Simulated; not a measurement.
## Single-point calculation of CuO (part 2 of 2)

The same run, continued: CuO (slab, 12 atoms in the cell); DFT, PBE, plane waves, PAW, no spin polarisation; cutoff 120 eV, 12×12×1 k-mesh, Gaussian smearing of 0.1 eV. The structure derives from an entry of the Crystallography Open Database. Some settings of this run were made unusual or wrong on purpose.

Geometry of the input (Å; fractional positions):
```
2.9487  0.0000  0.0000
0.0130  2.9487  0.0000
0.0000  0.0000  29.1662
Cu 0.5058  0.0058  0.2571
O  0.5058  0.5058  0.3013
Cu 0.0058  0.5058  0.3455
O  0.5058  0.5058  0.3896
Cu 0.5058  0.0058  0.4338
O  0.5058  0.5058  0.4779
Cu 0.0058  0.5058  0.5221
O  0.5058  0.5059  0.5662
Cu 0.5059  0.0059  0.6104
O  0.5059  0.5059  0.6545
Cu 0.0059  0.5059  0.6987
O  0.5059  0.5059  0.7429
```

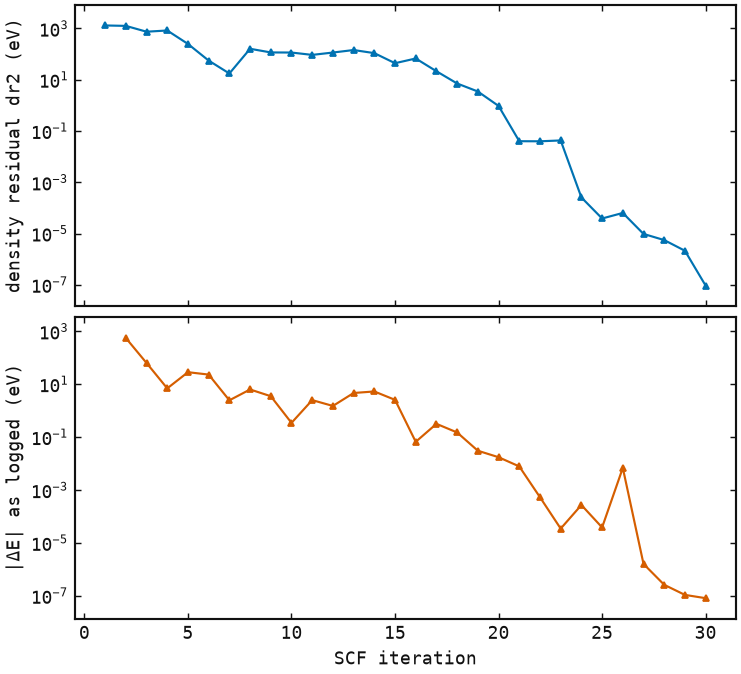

**Figure 1.** Convergence of the self-consistent field: density residual dr2 and size of the energy change against the SCF iteration. The residual comes down, with one marked jump up, by a factor of about 9, at step 8.

```
SCF converged after 30 iterations
Free energy (F): -41365.294390 eV
Harris-Foulkes:  -41365.294390 eV  (|F-HF|=9.33e-8)
Internal energy: -41365.244714 eV  (E = F + TS)
E sigma→0 (E₀):  -41365.269552 eV
Entropy (-TS):   -0.049676 eV (-4.140 meV/atom)
Fermi energy:    -2.065677 eV
Dipole field:    D = -0.087550 V/Å  (p = -0.122696 e·Å, saw-weighted, corrected)
Work function:   Φ+ = 18.8944 eV (in doubt: plateau slope 6.8e-1 eV/Å)   Φ− = 16.4616 eV (in doubt: plateau slope 6.2e-1 eV/Å)
Levels:          The Fermi level and band energies are counted from a zero that moves with the ramp; work functions are not
Vacuum region:   at the solve's end the planar-averaged density reaches 3.11e-3 e/Å³ inside the ramp window [0.9457, 0.0543] (bound 1e-5 e/Å³); by the running means of the window's planes the mean density over a ramp is at most 2.89e-3 e/Å³, which is held to the bound (the quickstart, § The vacuum guard, A window that rings)
--- Per-component energies (eV) ---
  E_band       = -6652.858672
  E_kinetic    = 4019.889228
  E_local      = -280534.917171  (includes V_loc(G=0)·N_el)
  E_nonlocal   = 3023.543920
  E_hartree    = 136451.180601
  E_xc         = -1162.340916
  E_vxc        = -1497.501880  (∫ρ·V_xc dr)
  E_paw        = -11391.151323  (= ΣΔE_a)
  E_vpaw       = -4544.498149  (= ΣTr[D̂ρ^β])
  E_aug_tail   = -17.286303  (compensation charges beyond the density's cutoff)
  E_efield     = 0.005371  (sawtooth field / dipole correction)
  E_vefield    = -4.386517  (∫n·V_field dr)
  E_ewald      = 108245.831879
  E_smearing   = -0.049676  (= −TS)
  E_closure    = 0.000000  (closes the sum)
  Σ components = -41365.294390   (vs F -41365.294390, Δ=0.00e0)
--- Forces (eV/Å), atoms counted from 1 ---
  atom   1  Cu     0.00203894    -0.00027336     3.96152481
  atom   2  O     -0.00001576     0.00071306     0.56779232
  atom   3  Cu     0.00059714     0.00068354    -0.30795005
  atom   4  O      0.00059733    -0.00036785     1.04472008
  atom   5  Cu     0.00025389     0.00011996     0.23983046
  atom   6  O     -0.00059832     0.00026516    -0.51081545
  atom   7  Cu     0.00006698     0.00023580    -0.08292428
  atom   8  O      0.00036594    -0.00046934     0.19552660
  atom   9  Cu    -0.00041357    -0.00052817     0.00244195
  atom  10  O     -0.00048211     0.00064181     1.34589409
  atom  11  Cu    -0.00059384    -0.00020615     2.26301847
  atom  12  O     -0.00017694    -0.00103821    -8.66750445
  max |Σ_I F_I| component: 5.16e-2 eV/Å
--- Stress (GPa, compression-positive) ---
      -19.124520      -0.947123      -0.000797
       -0.947123     -11.712181      -0.002101
       -0.000797      -0.002101     -47.199962
  P = ⅓ Tr σ = -26.0122 GPa (-260.122 kbar)
--- Band table (eV; the first three rows and the last of 74) ---
  k-point 0: bands = ["-145.0533", "-144.3568", "-141.4791", "-139.9205", "-139.3345", "-137.5839", "-99.7139", "-99.5321", "-98.6757", "-98.4305", "-98.0297", "-97.7884", "-95.0698", "-94.7956", "-93.7680", "-92.8332", "-92.5488", "-92.4024", "-92.1162", "-91.6307", "-91.3395", "-91.2309", "-89.2147", "-83.6988", "-26.6900", "-26.5788", "-25.8872", "-25.5132", "-25.4999", "-25.3646", "-25.3645", "-25.0631", "-24.9032", "-24.7889", "-23.8829", "-23.7140", "-23.6476", "-23.4375", "-23.2334", "-22.7853", "-22.2374", "-21.9017", "-21.8309", "-21.7255", "-20.9430", "-20.7311", "-20.6516", "-20.5539", "-20.3244", "-19.5342", "-18.6041", "-18.3342", "-18.2572", "-18.0457", "-17.8765", "-17.0241", "-16.9958", "-16.8353", "-14.1784", "-14.0065", "-6.0391", "-5.8676", "-4.6485", "-3.7477", "-3.3122", "-3.2804", "-3.2556", "-3.1775", "-3.1168", "-2.6281", "-2.3595", "-2.3028", "-1.8460", "-1.7481", "-1.7077", "-1.5928", "-1.2400", "-1.1546", "-1.1507", "-0.0624", "1.2568", "2.5902", "3.7745", "5.0094", "6.1884", "7.6257", "8.8137", "10.0207", "11.0979", "12.2103"]
  k-point 1: bands = ["-144.3398", "-143.6330", "-142.2907", "-140.8103", "-139.6871", "-138.5698", "-99.4892", "-98.5207", "-98.3582", "-98.0777", "-97.7247", "-97.3717", "-96.4781", "-95.6212", "-95.0934", "-94.2076", "-92.8364", "-92.7402", "-92.4788", "-92.0732", "-91.8250", "-91.7709", "-90.1063", "-86.8992", "-26.6542", "-26.4511", "-26.0269", "-25.7883", "-25.5957", "-25.5468", "-25.3531", "-24.8784", "-24.5814", "-23.6804", "-23.6222", "-23.5907", "-23.5062", "-22.9327", "-22.5800", "-22.4444", "-22.3906", "-22.2687", "-22.0068", "-21.8988", "-21.8354", "-21.8189", "-21.6166", "-20.7815", "-20.2660", "-20.1443", "-19.4749", "-19.2880", "-19.0356", "-18.9480", "-18.3786", "-18.1904", "-17.4403", "-16.8570", "-15.6774", "-15.3269", "-6.0899", "-5.6279", "-4.6483", "-3.7733", "-3.5849", "-3.3058", "-3.2705", "-3.0704", "-3.0396", "-2.9229", "-2.6419", "-2.5326", "-2.1377", "-2.0517", "-1.7062", "-1.6444", "-1.5306", "-1.2200", "-0.9529", "0.2999", "1.5938", "2.7575", "3.9325", "5.1621", "6.3407", "7.7078", "8.9343", "10.0765", "11.0712", "12.1052"]
  k-point 2: bands = ["-143.0366", "-142.5365", "-141.1593", "-140.7557", "-139.9063", "-138.3259", "-99.2941", "-97.9194", "-96.8789", "-96.6454", "-96.0638", "-95.8761", "-95.6749", "-95.1083", "-94.6109", "-94.3777", "-93.0887", "-92.6950", "-92.0754", "-91.7043", "-91.2961", "-91.1279", "-90.1856", "-86.7673", "-26.3386", "-26.1980", "-25.9203", "-25.6126", "-25.5823", "-25.4712", "-24.9021", "-24.5350", "-23.6207", "-23.5668", "-23.2666", "-22.8548", "-22.6114", "-22.3478", "-22.1178", "-21.9165", "-21.8696", "-21.7082", "-21.6488", "-21.3375", "-21.0953", "-20.8828", "-20.6679", "-20.3721", "-20.0878", "-19.4777", "-19.0690", "-19.0002", "-18.7808", "-18.5849", "-18.3187", "-18.0003", "-17.3777", "-17.3469", "-15.6164", "-15.1877", "-5.9590", "-5.5119", "-4.4682", "-3.8628", "-3.7875", "-3.7485", "-3.2973", "-2.9029", "-2.8274", "-2.7269", "-2.5960", "-2.4543", "-2.3899", "-2.1109", "-2.0332", "-2.0026", "-1.6333", "-1.1378", "-0.3409", "1.3129", "2.3616", "3.4628", "4.5308", "5.4490", "6.7617", "7.9354", "9.1284", "10.2135", "10.9456", "11.5022"]
  k-point 73: bands = ["-141.4580", "-140.5870", "-139.4650", "-139.4293", "-139.0250", "-138.4866", "-96.9603", "-96.4097", "-96.2300", "-95.7201", "-95.5311", "-95.0917", "-94.9793", "-94.6984", "-94.3932", "-94.2568", "-92.6410", "-92.2433", "-91.9924", "-91.3530", "-91.3491", "-91.1066", "-91.0156", "-90.9241", "-25.4545", "-25.0733", "-24.9366", "-24.8782", "-24.7383", "-24.6516", "-24.5237", "-24.1993", "-23.4362", "-23.0636", "-23.0193", "-22.6943", "-22.6558", "-22.4239", "-21.9152", "-21.8078", "-21.5678", "-21.4548", "-21.1178", "-21.0108", "-20.9803", "-20.8295", "-20.6383", "-20.5649", "-20.3788", "-20.2699", "-20.1216", "-19.7691", "-19.1930", "-19.0111", "-18.4081", "-18.2201", "-14.4127", "-13.9201", "-12.5689", "-12.2597", "-5.0014", "-4.6111", "-4.0681", "-4.0663", "-3.9743", "-3.3702", "-3.3391", "-3.2518", "-3.2392", "-3.2130", "-3.0768", "-2.9166", "-2.9058", "-2.8900", "-2.7821", "-2.3969", "-0.7353", "0.1279", "3.8043", "4.2268", "4.8642", "5.3093", "5.8710", "7.2976", "8.3374", "8.3492", "8.6674", "8.8674", "9.0244", "9.0582"]
```

### What the run reported

| quantity | value |
| --- | --- |
| outcome | converged |
| electrons treated | 150 |
| free energy | −41365.2944 eV |
| Fermi energy | −2.066 eV |
| gap on the k-point mesh | none (metallic) |
| largest force (length of the vector) | 8.668 eV/Å |
| wall time | 59 s (CPU time 2 min) |
| peak memory | 0.47 GiB |

### What went wrong

A setting was made wrong on purpose: a cutoff far too low (`basis.ecutwfc`). The plane-wave basis is far from complete, so energies, forces and above all the stress are wrong. The run converged all the same; its numbers are those of the faulty input and shouldn't be used. Notes on the run: the cutoff is below the recommended one; the density in the vacuum is higher than it should be, so vacuum levels may be off.

Hardware used: 2 threads of Arm Neoverse V1. The host was shared with other jobs. The program was a development build.
